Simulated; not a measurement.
# Calculations on TiH₂

**1. Relaxation**

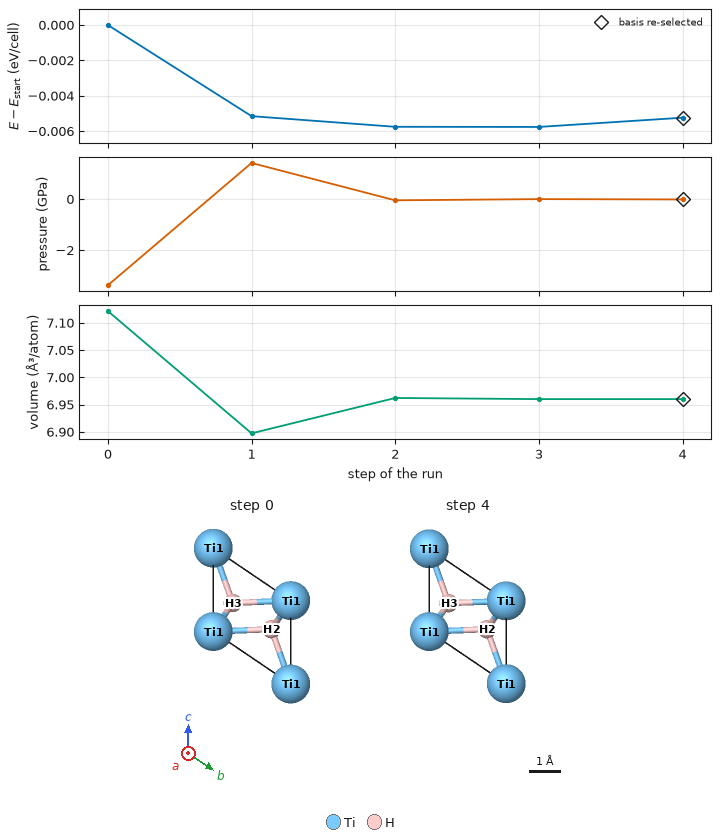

First and last geometry of a relaxation of crystalline TiH2 (set up in I4/mmm), with the history of the run. Style: ball-and-stick. Shown: the cell of the calculation, along the a axis.

All numbers below come from an electronic-structure code, DFT PBEsol, scalar-relativistic, plane waves, PAW.

Input
```yaml
crystal:
  lattice:
    - [-1.600965077, 1.600965077, 2.083914324]
    - [1.600965077, -1.600965077, 2.083914324]
    - [1.600965077, 1.600965077, -2.083914324]
  atoms:
    - { symbol: Ti, position: [0.0, 0.0, 0.0] }
    - { symbol: H, position: [0.25, 0.75, 0.5] }
    - { symbol: H, position: [0.75, 0.25, 0.5] }
basis:
  ecutwfc: 420
kpoints:
  mp_grid: { grid: [18, 18, 18] }
hamiltonian:
  xc: pbesol
scf:
  occupations: { method: gaussian, width: 0.1 }
output:
  forces: true
  stress: true
  eigenvalues: true
relax:
  adjacent_minimum: "off"
  f_tol: 0.005
  max_steps: 80
  cell: { stress_tol: 0.05 }
```

Command:
```bash
dft run input.yaml --threads 1 --pin off --max-ram 1331MiB --backend cpu --events-out ev --progress --plain --runs-dir out
```

> What do the curves and the structures tell?

It converged. Over 3 accepted moves (4 points after the start) the energy falls by 5.2 meV per cell of the calculation. All forces vanish by symmetry, so only the cell relaxes. Pressure: −3.37 GPa at the start and −0.01 GPa at the end. The SCF was repeated once at an unchanged geometry on a basis and grid sized afresh for the cell, which shifted the energy by 0.5 meV per cell of the calculation at most. No atom moves by more than 0.005 Å relative to the cell. The volume changes by −2.3 %, with a = b = c 3.077 → 3.054 Å (−0.7 %). Some distances before and after: Ti1–Ti1 3.202 → 3.176 Å, Ti1–Ti1 (another image) 3.077 → 3.054 Å, Ti1–H2 1.910 → 1.896 Å. The space group stays I4/mmm (No. 139). The run took of the order of 30 core-seconds on a shared host.

```tsv
step	E − E(0), meV/atom	pressure, GPa	volume, Å³/atom	note
0	0.00	-3.37	7.122	
1	-1.72	1.41	6.897	
2	-1.92	-0.05	6.962	
3	-1.92	0.00	6.960	
4	-1.75	-0.01	6.960	same geometry, new basis
```

**2. Relaxation**

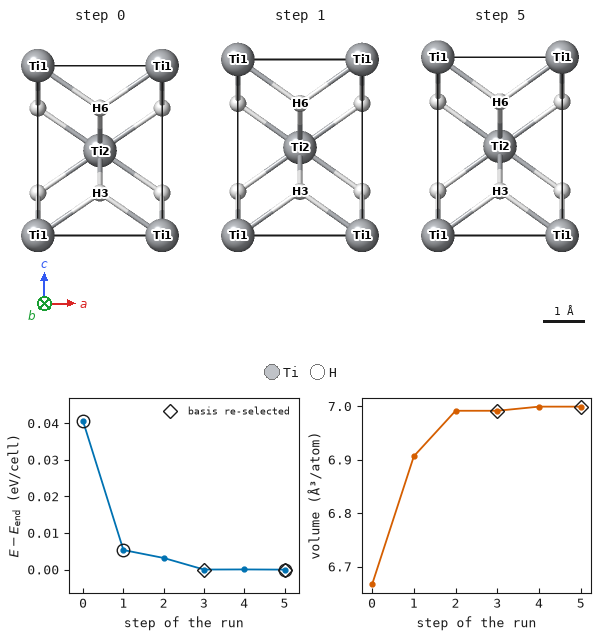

Frames of a relaxation of solid TiH2 (set up in I4/mmm), marked on the history of the run. The picture is a ball-and-stick view of the cell of the calculation, seen along the b axis.

Case: biaxial strain in the a-b plane of -3.0 %; c and atoms relaxed.

Level of theory: DFT PBEsol, scalar-relativistic, plane waves, PAW. (plane-wave cutoff 420 eV; k-point mesh 12 × 12 × 8; occupations gaussian; smearing width 0.1 eV; no spin polarisation; cell relaxed at fixed a, b, gamma; force threshold 0.008 eV/Å; at most 40 steps)

### Describe the path.

Over 3 accepted moves (5 points after the start) the energy falls by 40.5 meV per cell of the calculation. All forces vanish by symmetry, so only the cell relaxes. The pressure goes from 7.60 to −0.37 GPa. At 2 points the geometry stayed and the basis and grid were re-selected for the new cell (energy shift of 3.2 meV per cell of the calculation at most each time). No atom moves by more than 0.005 Å relative to the cell. The volume changes by +5.0 %, with a = b unchanged at 3.081 Å, c 4.214 → 4.424 Å (+5.0 %). Among the contacts that change: Ti–Ti 3.031 → 3.105 Å, H–Ti 1.866 → 1.896 Å. Among the angles between lasting bonds that change: Ti–H–Ti 111.3° → 108.6°. The space group stays I4/mmm (No. 139). Energy changes below include the shifts from bases selected anew. From step 0 to 1: volume +3.6 %, energy −35.1 meV per cell of the calculation. From step 1 to 5: volume +1.3 %, energy −5.4 meV per cell of the calculation.

```csv
step,"E − E(0), meV/atom","pressure, GPa","volume, Å³/atom",note
0,0.00,7.60,6.667,
1,-5.86,1.67,6.906,
2,-6.22,-0.27,6.992,
3,-6.75,-0.21,6.992,"same geometry, new basis"
4,-6.74,-0.37,6.999,
5,-6.75,-0.37,6.999,"same geometry, new basis"
```

**3. A change**

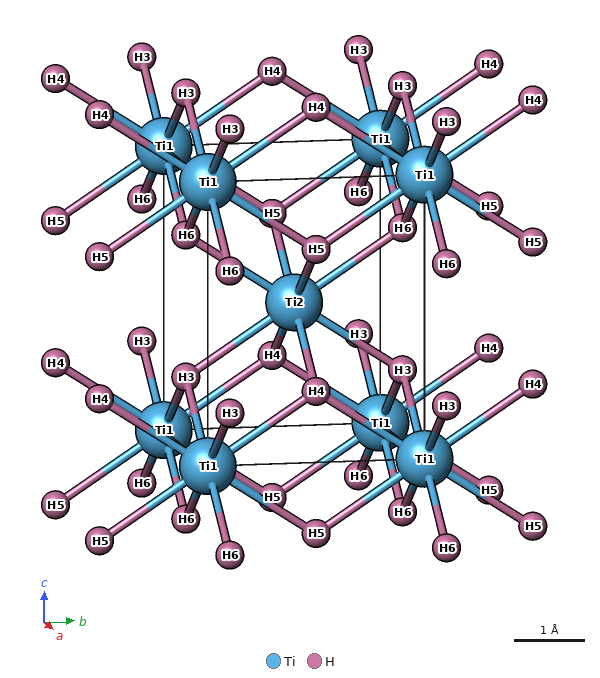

Reference structure: a crystal of TiH$_{2}$ (set up in I4/mmm). Style: ball-and-stick. Shown: the cell of the calculation, slightly off an axis.

The calculation used DFT PBEsol, scalar-relativistic, plane waves, PAW. (plane-wave cutoff 420 eV; k-point mesh 12 × 12 × 8; occupations gaussian; smearing width 0.1 eV; no spin polarisation)

Change: Biaxial strain in the a–b plane, +4.5 %, is applied. The c axis and the atoms are relaxed.

Input file:
```yaml
crystal:
  lattice:
    - [3.3191487539, 0.0, 0.0]
    - [0.0, 3.3191487539, 0.0]
    - [0.0, 0.0, 4.0277541735]
  atoms:
    - { symbol: Ti, position: [0.0, 0.0, 0.0] }
    - { symbol: Ti, position: [0.5, 0.5, 0.5] }
    - { symbol: H, position: [0.5, 0.0, 0.25] }
    - { symbol: H, position: [0.0, 0.5, 0.25] }
    - { symbol: H, position: [0.0, 0.5, 0.75] }
    - { symbol: H, position: [0.5, 0.0, 0.75] }
basis:
  ecutwfc: 420
kpoints:
  mp_grid: { grid: [12, 12, 8] }
hamiltonian:
  xc: pbesol
scf:
  occupations: { method: gaussian, width: 0.1 }
output:
  forces: true
  stress: true
  eigenvalues: true
relax:
  adjacent_minimum: "off"
  f_tol: 0.008
  max_steps: 40
  cell: { stress_tol: 0.015, fix: [a, b, gamma] }
```

Launched with:
```bash
dft run input.yaml --threads 1 --pin off --max-ram 1331MiB --backend cpu --events-out ev --progress --plain --runs-dir out
```

Predict the response.

Energy change: +17.5 meV per atom. Pressure: 0.0 GPa before, −6.6 GPa after. The principal stresses (compression positive) are 0.0 GPa along c and −9.9 GPa across it. The drawn cell changes as follows: a = b 3.176 → 3.319 Å (+4.5 %), c 4.140 → 3.935 Å (−4.9 %); the volume changes by +3.8 %. The atoms keep their places relative to the cell (all moves are under 0.005 Å). Among the bonded contacts that change: H–Ti 1.896 → 1.929 Å. The space group stays I4/mmm (No. 139).

The changed structure in the same view:

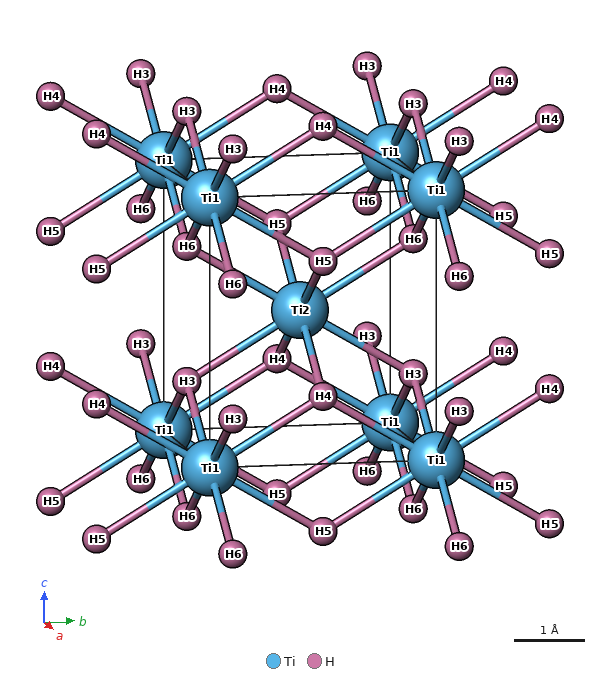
